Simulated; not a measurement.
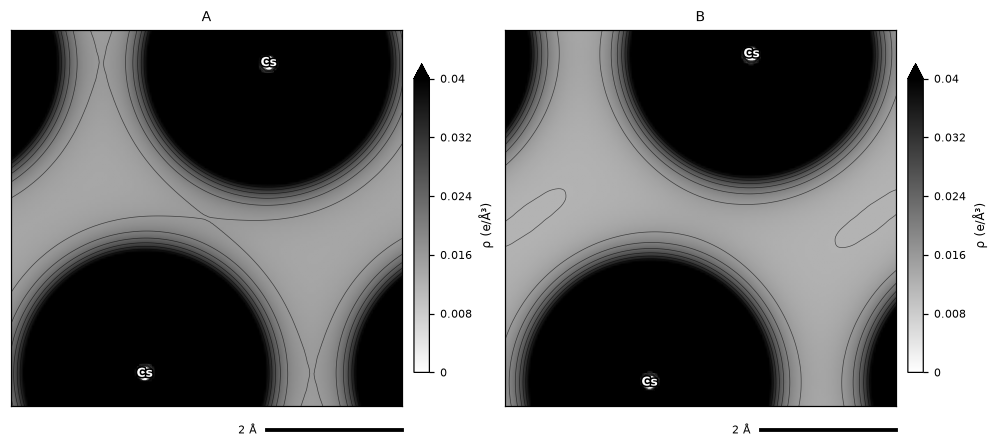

Cs. The valence charge density (pseudo) of two cells that differ in size and shape, on the (11̄0) plane of each (indices in the axes of the calculation cell), at one length scale and on one colour scale: B has 101.8 Å³ an atom and A 93.6.

Space group I4/mmm; computed without spin polarisation.

All numbers below come from an electronic-structure code, DFT PBE, scalar-relativistic, plane waves, PAW.

The density is the valence pseudo-density of a PAW calculation; it isn't the true density close to the nuclei.

What does the compression do to the bonding and the properties?

Answer. From the larger cell to the smaller, the shortest Cs–Cs contact goes from 5.10 to 4.96 Å, and the density at its midpoint from 0.01 to 0.02 e/Å³; the pressure goes from 0.3 to 0.6 GPa.

Two timed runs behind this (PBE single point) needed 12 s of wall time each, on one thread of Arm Neoverse V1. The hosts were shared, so the times are rough. The program was a development build.
